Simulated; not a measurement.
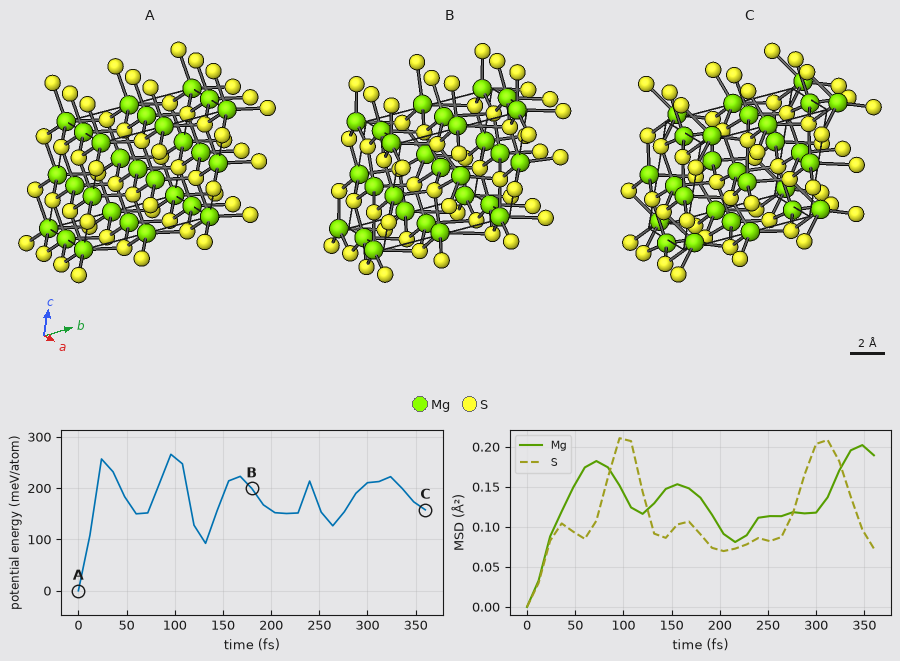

First-principles dynamics of a 16-atom cell of MgS (set up in F-43m), 360 fs long. Frames (A at 0 fs, B at 180 fs, C at 360 fs) and the history of the run. Style: ball-and-stick. Shown: the reduced simulation cell, slightly off an axis. Bonds to atoms that aren't drawn are left out. Lengths and directions refer to the drawn axes.

The calculation used DFT PBE, scalar-relativistic, plane waves, PAW. Run with plane-wave cutoff 420 eV; k-point mesh 2 × 2 × 2; Fermi-Dirac smearing 0.224 eV; volume 1.1 times that of the reference cell; constant energy (NVE); velocities drawn for 2600 K; time step 12 fs.

What do the frames and curves show?

Answer. In the second half of the run the atoms are, in the root-mean-square, this far from where they began (common drift taken out): Mg 0.36 Å, S 0.34 Å. That is small against the typical shortest distance between atoms in the first frame, about 2.5 Å: the atoms vibrate about their sites and the arrangement holds. The mean temperature in the second half is 1232 K (standard deviation 219 K). The first frame carries almost no forces, so kinetic energy first flows into potential energy: the temperature drops from 2600 to 707 K within 24 fs, and without a thermostat its mean stays below the start. The potential energy still changes at the end, so equilibrium isn't shown. The potential energy in the second half lies on average 177 meV per atom above the first frame. The mean pressure there is −1.8 GPa. The total energy moves between 0 and 28 meV per atom from its start, in jumps that begin near 0 fs. That is too much for reliable dynamics. The time step of 12 fs is long for the fastest vibrations here (lightest element magnesium).

The run took about 4 core-minutes on a shared host.
